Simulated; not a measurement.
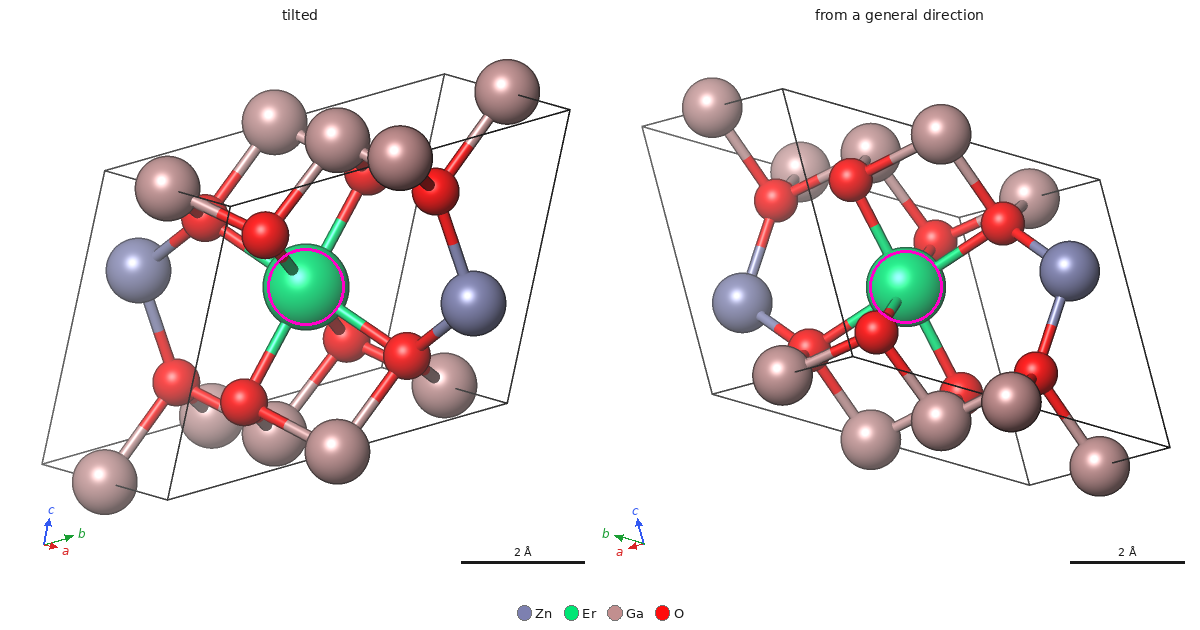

Ball-and-stick drawing of the structure, looking slightly off an axis and from a general direction. One supercell is framed, with atoms on its boundary repeated. The host is ZnGa2O4, in a cell of 14 sites, and the cell is neutral. A ring marks the defect's site.

Name the defect and give its surroundings.

Erbium on a gallium site (a substitutional impurity). It is bonded to six O in a distorted octahedral arrangement at about 2.1 Å.

The atoms were relaxed in the host's cell with DFT PBEsol+U, scalar-relativistic, plane waves, PAW.

The PBEsol+U relaxation behind this (14 atoms in its input) took 8.5 s of wall time on 8 threads of Arm Neoverse V2, with a peak memory of 0.77 GiB. The machine was shared, and the program was a development build.
